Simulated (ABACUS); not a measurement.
**Geometry relaxation, with input and output: GaP (part 2 of 2)**

The same run, continued: GaP (F-43m, 2 atoms in the cell); Kohn-Sham DFT of a periodic cell, WC, PseudoDojo NC SR 0.5 PBE stringent, no spin polarisation (ABACUS 3.10.1); cutoff 1551.05 eV, 6×6×6 k-mesh, fermi-dirac of 0.05 eV. The structure derives from an entry of the Crystallography Open Database.

Geometry of the input (Å; fractional positions):
```
0.0000  2.7252  2.7252
2.7252  0.0000  2.7252
2.7252  2.7252  0.0000
Ga 0.0000  0.0000  0.0000
P  0.2500  0.2500  0.2500
```

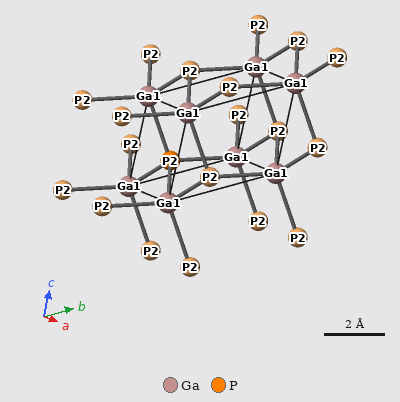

**Figure 1.** The geometry at step 1 of the log (ball-and-stick view of the cell of the calculation, seen slightly off an axis; neighbours outside the cell are drawn fainter; atoms are numbered from 1 in the order of the input).

## Output, continued
```
 -------------------------------------------
 STEP OF RELAXATION : 1
 -------------------------------------------
                                 init_chg = atomic

 PW ALGORITHM --------------- ION=   1  ELEC=   1--------------------------------

 Notice: Threshold on eigenvalues was too large.
 hsover_error=0.26 > DRHO=0.068918
 Origin diag ethr = 0.01
 New diag ethr = 0.000265069

 Density error is 0.069324518932
                          Error Threshold = 0.000265069149242
----------------------------------------------------------
     Energy           Rydberg                 eV
----------------------------------------------------------
 E_KohnSham     -510.2875744901      -6942.8186316652
 E_Harris       -513.4531073278      -6985.8879154639
 E_Fermi        0.6232295526         8.4794730779
----------------------------------------------------------

 PW ALGORITHM --------------- ION=   1  ELEC=   2--------------------------------

 Density error is 0.0102082300779
                          Error Threshold = 0.000266632765123
----------------------------------------------------------
     Energy           Rydberg                 eV
----------------------------------------------------------
 E_KohnSham     -510.3003255930      -6942.9921193202
 E_Harris       -508.1922178116      -6914.3098414948
 E_Fermi        0.6478906199         8.8150041117
----------------------------------------------------------

 PW ALGORITHM --------------- ION=   1  ELEC=   3--------------------------------

 Density error is 0.000789898493958
                          Error Threshold = 3.92624233765e-05
----------------------------------------------------------
     Energy           Rydberg                 eV
----------------------------------------------------------
 E_KohnSham     -510.3024121534      -6943.0205084303
 E_Harris       -510.6461164539      -6947.6968453449
 E_Fermi        0.6481319991         8.8182882445
----------------------------------------------------------

 PW ALGORITHM --------------- ION=   1  ELEC=   4--------------------------------

 Density error is 1.40524846738e-05
                          Error Threshold = 3.03807113061e-06
----------------------------------------------------------
     Energy           Rydberg                 eV
----------------------------------------------------------
 E_KohnSham     -510.3025107518      -6943.0218499314
 E_Harris       -510.2601543008      -6942.4455608497
 E_Fermi        0.6501160248         8.8452822980
----------------------------------------------------------

 PW ALGORITHM --------------- ION=   1  ELEC=   5--------------------------------

 Density error is 1.15190875925e-06
                          Error Threshold = 5.4048017976e-08
----------------------------------------------------------
     Energy           Rydberg                 eV
----------------------------------------------------------
 E_KohnSham     -510.3025161408      -6943.0219232520
 E_Harris       -510.2941767939      -6942.9084606167
 E_Fermi        0.6506166091         8.8520930968
----------------------------------------------------------

 PW ALGORITHM --------------- ION=   1  ELEC=   6--------------------------------

 Density error is 6.68711090147e-08
                          Error Threshold = 4.43041830482e-09
----------------------------------------------------------
     Energy           Rydberg                 eV
----------------------------------------------------------
 E_KohnSham     -510.3025163438      -6943.0219260132
 E_Harris       -510.3063835825      -6943.0745424951
 E_Fermi        0.6507131109         8.8534060713
----------------------------------------------------------

 PW ALGORITHM --------------- ION=   1  ELEC=   7--------------------------------

 Density error is 1.50254337485e-09
                          Error Threshold = 2.57196573134e-10
----------------------------------------------------------
     Energy           Rydberg                 eV
----------------------------------------------------------
 E_KohnSham     -510.3025163624      -6943.0219262667
 E_KS(sigma->0) -510.3025163616      -6943.0219262564
 E_Harris       -510.3019604656      -6943.0143629024
 E_band         -60.7174487357       -826.1032708281
 E_one_elec     -463.4287524381      -6305.2716501897
 E_Hartree      232.4336708959       3162.4223312413
 E_xc           -55.5246225692       -755.4512462411
 E_Ewald        -223.7828122494      -3044.7213610567
 E_entropy(-TS) -0.0000000015        -0.0000000206
 E_descf        0.0000000000         0.0000000000
 E_exx          0.0000000000         0.0000000000
 E_Fermi        0.6507425556         8.8538066871
----------------------------------------------------------

 charge density convergence is achieved
 final etot is -6943.0219263 eV
 EFERMI = 8.8538066871 eV

 STATE ENERGY(eV) AND OCCUPATIONS    NSPIN == 1
[... levels at 4 further k points ...]

------------------------------------------------------------------------------------------
 TOTAL-FORCE (eV/Angstrom)
------------------------------------------------------------------------------------------
                       Ga1         0.0000000000         0.0000000000         0.0000000000
                        P1         0.0000000000         0.0000000000         0.0000000000
------------------------------------------------------------------------------------------

----------------------------------------------------------------
 TOTAL-STRESS (KBAR)
----------------------------------------------------------------
        -3.5166505913         0.0000000000        -0.0000000000
         0.0000000000        -3.5166505913        -0.0000000000
         0.0000000000        -0.0000000000        -3.5166505913
----------------------------------------------------------------
 TOTAL-PRESSURE: -3.516651 KBAR

 Largest gradient in force is 0.000000 eV/A.
 Threshold is 0.005000 eV/A.

 Largest gradient in stress is 3.516651 kbar.
 Threshold is 1.000000 kbar.

 Relaxation is not converged yet!
DIRECT COORDINATES
    atom                   x                   y                   z     mag                  vx                  vy                  vz
taud_Ga1            0.0000000000        0.0000000000        0.0000000000  0.0000        0.0000000000        0.0000000000        0.0000000000
taud_P1            0.2500000000        0.2500000000        0.2500000000  0.0000        0.0000000000        0.0000000000        0.0000000000

                          Volume (Bohr^3) = 271.361559
                             Volume (A^3) = 40.211586

 Lattice vectors: (Cartesian coordinate: in unit of a_0)
            +0.000000           +2.719196           +2.719196
            +2.719196           +0.000000           +2.719196
            +2.719196           +2.719196           +0.000000
 Reciprocal vectors: (Cartesian coordinate: in unit of 2 pi/a_0)
            -0.183878           +0.183878           +0.183878
            +0.183878           -0.183878           +0.183878
            +0.183878           +0.183878           -0.183878

 -------------------------------------------
 STEP OF RELAXATION : 2
 -------------------------------------------

[... set-up of the moved cell ...]

 PW ALGORITHM --------------- ION=   2  ELEC=   1--------------------------------
 Notice: Threshold on eigenvalues was too large.
 hsover_error=0.260000 > DRHO=0.000022
 Origin diag ethr = 0.010000
 New diag ethr = 0.000000

 Density error is 0.000000911284
                          Error Threshold = 0.000000085859
----------------------------------------------------------
     Energy           Rydberg                 eV
----------------------------------------------------------
 E_KohnSham     -510.3035905591      -6943.0365414621
 E_Harris       -510.3025249481      -6943.0220430816
 E_Fermi        0.6571934563         8.9415756944
----------------------------------------------------------

[... 2 further cycles ...]
 PW ALGORITHM --------------- ION=   2  ELEC=   4--------------------------------

 Density error is 0.000000000552
                          Error Threshold = 0.000000000115
----------------------------------------------------------
     Energy           Rydberg                 eV
----------------------------------------------------------
 E_KohnSham     -510.3025245837      -6943.0220381241
 E_KS(sigma->0) -510.3025245830      -6943.0220381134
 E_Harris       -510.3022102172      -6943.0177609480
 E_band         -60.5672040818       -824.0590874409
 E_one_elec     -462.5773763797      -6293.6880846547
 E_Hartree      232.0877526336       3157.7158718320
 E_xc           -55.5318927546       -755.5501621870
 E_Ewald        -224.2810080815      -3051.4996630930
 E_entropy(-TS) -0.0000000016        -0.0000000213
 E_descf        0.0000000000         0.0000000000
 E_exx          0.0000000000         0.0000000000
 E_Fermi        0.6573600209         8.9438419219
----------------------------------------------------------

 charge density convergence is achieved
 final etot is -6943.02203812406 eV
 EFERMI = 8.94384192194 eV

 STATE ENERGY(eV) AND OCCUPATIONS    NSPIN == 1
[... levels at 4 further k points ...]

------------------------------------------------------------------------------------------
 TOTAL-FORCE (eV/Angstrom)
------------------------------------------------------------------------------------------
                       Ga1         0.0000000000         0.0000000000         0.0000000000
                        P1         0.0000000000         0.0000000000         0.0000000000
------------------------------------------------------------------------------------------

----------------------------------------------------------------
 TOTAL-STRESS (KBAR)
----------------------------------------------------------------
         2.2836500796        -0.0000000000         0.0000000000
        -0.0000000000         2.2836500796         0.0000000000
        -0.0000000000         0.0000000000         2.2836500796
----------------------------------------------------------------
 TOTAL-PRESSURE: 2.283650 KBAR

 Largest gradient in force is 0.000000 eV/A.
 Threshold is 0.005000 eV/A.

 Largest gradient in stress is 2.283650 kbar.
 Threshold is 1.000000 kbar.

 Relaxation is not converged yet!
DIRECT COORDINATES
    atom                   x                   y                   z     mag                  vx                  vy                  vz
taud_Ga1            0.0000000000        0.0000000000        0.0000000000  0.0000        0.0000000000        0.0000000000        0.0000000000
taud_P1            0.2500000000        0.2500000000        0.2500000000  0.0000        0.0000000000        0.0000000000        0.0000000000

                          Volume (Bohr^3) = 272.054942
                             Volume (A^3) = 40.314335

 Lattice vectors: (Cartesian coordinate: in unit of a_0)
            +0.000000           +2.721510           +2.721510
            +2.721510           +0.000000           +2.721510
            +2.721510           +2.721510           +0.000000
 Reciprocal vectors: (Cartesian coordinate: in unit of 2 pi/a_0)
            -0.183722           +0.183722           +0.183722
            +0.183722           -0.183722           +0.183722
            +0.183722           +0.183722           -0.183722

 -------------------------------------------
 STEP OF RELAXATION : 3
 -------------------------------------------

[... set-up of the moved cell ...]

 PW ALGORITHM --------------- ION=   3  ELEC=   1--------------------------------
 Notice: Threshold on eigenvalues was too large.
 hsover_error=0.260000 > DRHO=0.000005
 Origin diag ethr = 0.010000
 New diag ethr = 0.000000

 Density error is 0.000001664490
                          Error Threshold = 0.000000019170
----------------------------------------------------------
     Energy           Rydberg                 eV
----------------------------------------------------------
 E_KohnSham     -510.3025296640      -6943.0221072447
 E_Harris       -510.3050747146      -6943.0567344337
 E_Fermi        0.6550740112         8.9127391638
----------------------------------------------------------

[... 2 further cycles ...]
 PW ALGORITHM --------------- ION=   3  ELEC=   4--------------------------------

 Density error is 0.000000000756
                          Error Threshold = 0.000000000074
----------------------------------------------------------
     Energy           Rydberg                 eV
----------------------------------------------------------
 E_KohnSham     -510.3025298562      -6943.0221098594
 E_KS(sigma->0) -510.3025298554      -6943.0221098489
 E_Harris       -510.3028890425      -6943.0269968402
 E_band         -60.6243168291       -824.8361462335
 E_one_elec     -462.9028959320      -6298.1170053763
 E_Hartree      232.2197479458       3159.5117601866
 E_xc           -55.5290765029       -755.5118451174
 E_Ewald        -224.0903053655      -3048.9050195314
 E_entropy(-TS) -0.0000000015        -0.0000000209
 E_descf        0.0000000000         0.0000000000
 E_exx          0.0000000000         0.0000000000
 E_Fermi        0.6548546971         8.9097552432
----------------------------------------------------------

 charge density convergence is achieved
 final etot is -6943.02210985937 eV
 EFERMI = 8.90975524316 eV

 STATE ENERGY(eV) AND OCCUPATIONS    NSPIN == 1
 1/4 kpoint (Cartesian) = 0.00000 0.00000 0.00000 (5601 pws)
       1    -135.215637       0.009259
       2     -85.920806       0.009259
       3     -85.920806       0.009259
       4     -85.920806       0.009259
       5      -6.340246       0.009259
       6      -6.340246       0.009259
       7      -6.340246       0.009259
       8      -6.238662       0.009259
       9      -6.238662       0.009259
      10      -4.399255       0.009259
      11       8.180660       0.009259
      12       8.180660       0.009259
      13       8.180660       0.009259
      14       9.889260       0.000000
      15      11.979138       0.000000
      16      11.979138       0.000000
      17      11.979138       0.000000

 2/4 kpoint (Cartesian) = 0.03062 0.03062 0.03062 (5672 pws)
       1    -135.215638       0.074074
       2     -85.920823       0.074074
       3     -85.920815       0.074074
       4     -85.920815       0.074074
       5      -6.364730       0.074074
       6      -6.332149       0.074074
       7      -6.332149       0.074074
       8      -6.238574       0.074074
       9      -6.238574       0.074074
      10      -4.037744       0.074074
      11       5.740038       0.074074
      12       7.799787       0.074074
      13       7.799787       0.074074
      14      10.487474       0.000000
      15      12.536759       0.000000
      16      12.536759       0.000000
      17      13.108158       0.000000

 3/4 kpoint (Cartesian) = 0.06124 0.06124 0.06124 (5594 pws)
       1    -135.215636       0.074074
       2     -85.920845       0.074074
       3     -85.920816       0.074074
       4     -85.920816       0.074074
       5      -6.407207       0.074074
       6      -6.319226       0.074074
       7      -6.319226       0.074074
       8      -6.234908       0.074074
       9      -6.234908       0.074074
      10      -3.074335       0.074074
      11       2.885636       0.074074
      12       7.254769       0.074074
      13       7.254769       0.074074
      14       9.955371       0.000000
      15      12.908827       0.000000
      16      12.908827       0.000000
      17      15.646534       0.000000

 4/4 kpoint (Cartesian) = 0.09186 0.09186 0.09186 (5600 pws)
       1    -135.215636       0.037037
       2     -85.920860       0.037037
       3     -85.920819       0.037037
       4     -85.920819       0.037037
       5      -6.426303       0.037037
       6      -6.314830       0.037037
       7      -6.314830       0.037037
       8      -6.230945       0.037037
       9      -6.230945       0.037037
      10      -2.290075       0.037037
      11       1.432793       0.037037
      12       7.040658       0.037037
      13       7.040658       0.037037
      14       9.725769       0.000000
      15      12.806550       0.000000
      16      12.806550       0.000000
      17      16.240769       0.000000

------------------------------------------------------------------------------------------
 TOTAL-FORCE (eV/Angstrom)
------------------------------------------------------------------------------------------
                       Ga1         0.0000000000         0.0000000000         0.0000000000
                        P1         0.0000000000         0.0000000000         0.0000000000
------------------------------------------------------------------------------------------

----------------------------------------------------------------
 TOTAL-STRESS (KBAR)
----------------------------------------------------------------
         0.0055292545         0.0000000000        -0.0000000000
         0.0000000000         0.0055292545        -0.0000000000
         0.0000000000        -0.0000000000         0.0055292545
----------------------------------------------------------------
 TOTAL-PRESSURE: 0.005529 KBAR

 Largest gradient in force is 0.000000 eV/A.
 Threshold is 0.005000 eV/A.

 Largest gradient in stress is 0.005529 kbar.
 Threshold is 1.000000 kbar.

 Relaxation is converged!

 --------------------------------------------
 !FINAL_ETOT_IS -6943.0221098593683564 eV
 --------------------------------------------
```

## Trajectory as extended XYZ (Å, eV, eV/Å), 3 frames, from step=0 to step=2
```
2
Lattice="0.0000 2.7252 2.7252 2.7252 0.0000 2.7252 2.7252 2.7252 0.0000" Properties=species:S:1:pos:R:3:forces:R:3 step=0 energy=-6943.02193 pressure_GPa=-0.35
Ga    0.0000    0.0000    0.0000    0.0000   0.0000   0.0000
P     1.3626    1.3626    1.3626    0.0000   0.0000   0.0000
2
Lattice="0.0000 2.7192 2.7192 2.7192 0.0000 2.7192 2.7192 2.7192 0.0000" Properties=species:S:1:pos:R:3:forces:R:3 step=1 energy=-6943.02204 pressure_GPa=0.23
Ga    0.0000    0.0000    0.0000    0.0000   0.0000   0.0000
P     1.3596    1.3596    1.3596    0.0000   0.0000   0.0000
2
Lattice="0.0000 2.7215 2.7215 2.7215 0.0000 2.7215 2.7215 2.7215 0.0000" Properties=species:S:1:pos:R:3:forces:R:3 step=2 energy=-6943.02211 pressure_GPa=0.00
Ga    0.0000    0.0000    0.0000    0.0000   0.0000   0.0000
P     1.3608    1.3608    1.3608    0.0000   0.0000   0.0000
```

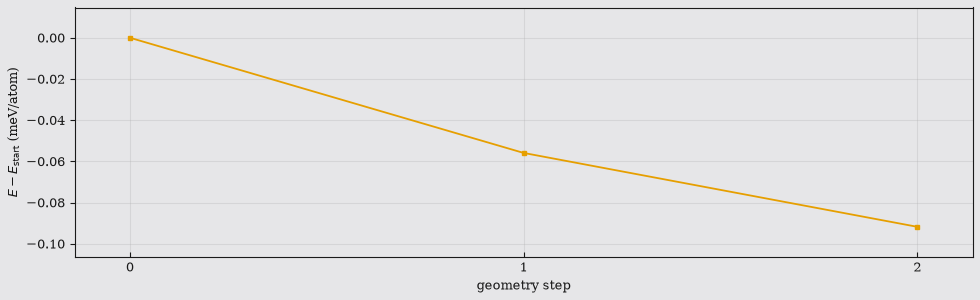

**Figure 2.** Progress of the relaxation, step by step (steps are counted from 0). No atom moves by more than 0.005 Å relative to the cell. The volume changes by −0.4 %, with a = b = c 5.450 → 5.443 Å (−0.1 %). The space group stays F-43m (No. 216). Over 2 geometry steps the energy falls by 0.1 meV per atom. All forces vanish by symmetry, so only the cell relaxes. The pressure goes from −0.35 to 0.00 GPa.
